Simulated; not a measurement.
The coordinates of a crystal:

```cif
data_structure
_symmetry_space_group_name_H-M 'P 1'
_symmetry_Int_Tables_number 1
_cell_length_a 4.3051
_cell_length_b 4.3051
_cell_length_c 7.1009
_cell_angle_alpha 90.000
_cell_angle_beta 90.000
_cell_angle_gamma 120.000
_cell_volume 113.98
loop_
_atom_site_label
_atom_site_type_symbol
_atom_site_fract_x
_atom_site_fract_y
_atom_site_fract_z
_atom_site_occupancy
Ga1 Ga 0.66667 0.33333 0.50050 1
Ga2 Ga 0.33333 0.66667 0.00050 1
Sb1 Sb 0.66667 0.33333 0.87440 1
Sb2 Sb 0.33333 0.66667 0.37440 1
```

> What does this file describe?

Chemical formula GaSb. It belongs to space group P6_3mc (No. 186) and has a primitive hexagonal lattice. Prototype: wurtzite. The cell has 4 atoms, namely 2 Ga, 2 Sb. The Ga atoms are each bonded to four Sb in a tetrahedral arrangement at 2.64 to 2.65 Å. The coordination shell of Sb holds four Ga in a tetrahedral arrangement at 2.64 to 2.65 Å. The bonds build a three-dimensional framework.

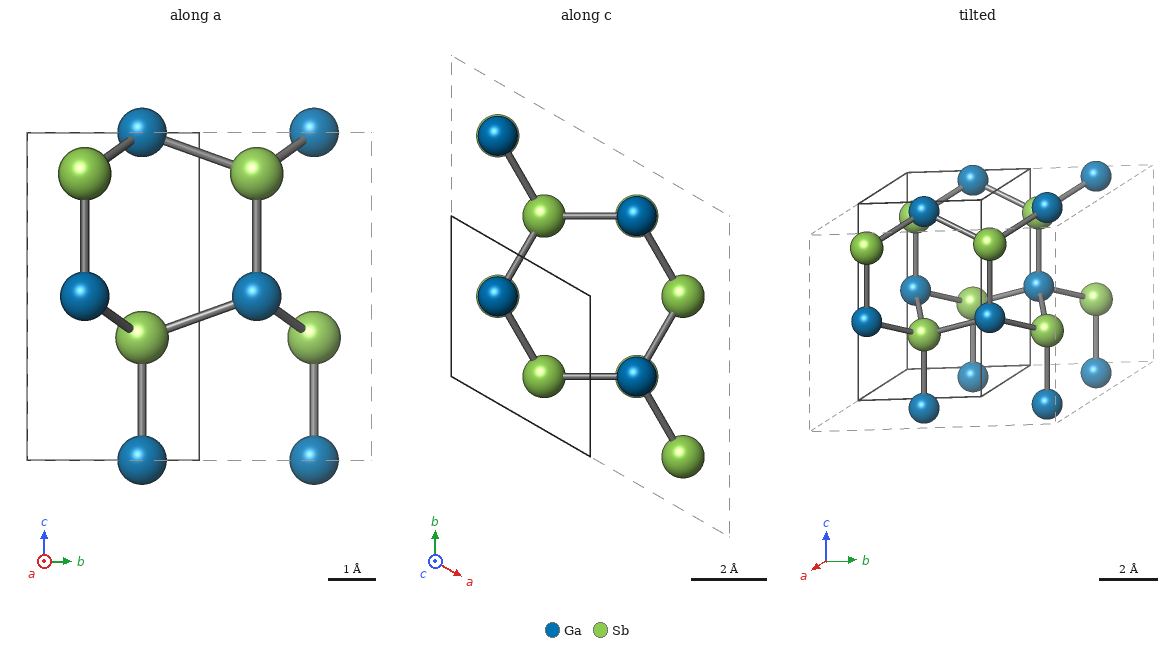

Crystal structure, ball-and-stick style, seen along the a axis, along the c axis and slightly off an axis. Solid lines give the conventional unit cell, repeated here 2×2×1 times.

Starting structure: a structure listed in the Materials Project. What is shown is the relaxed result from DFT PBEsol, scalar-relativistic, plane waves, PAW.

A run of the PBEsol cell relaxation behind this (4 atoms in its input) needed 38 s of wall time on 4 threads of Arm Neoverse V1, with a peak memory of 0.58 GiB. Launch command: `dft run input.yaml --threads 4 --pin off --max-ram 11264MiB --backend cpu --events-out ev --progress --plain --runs-dir out`. The host was shared, and the program was a development build.
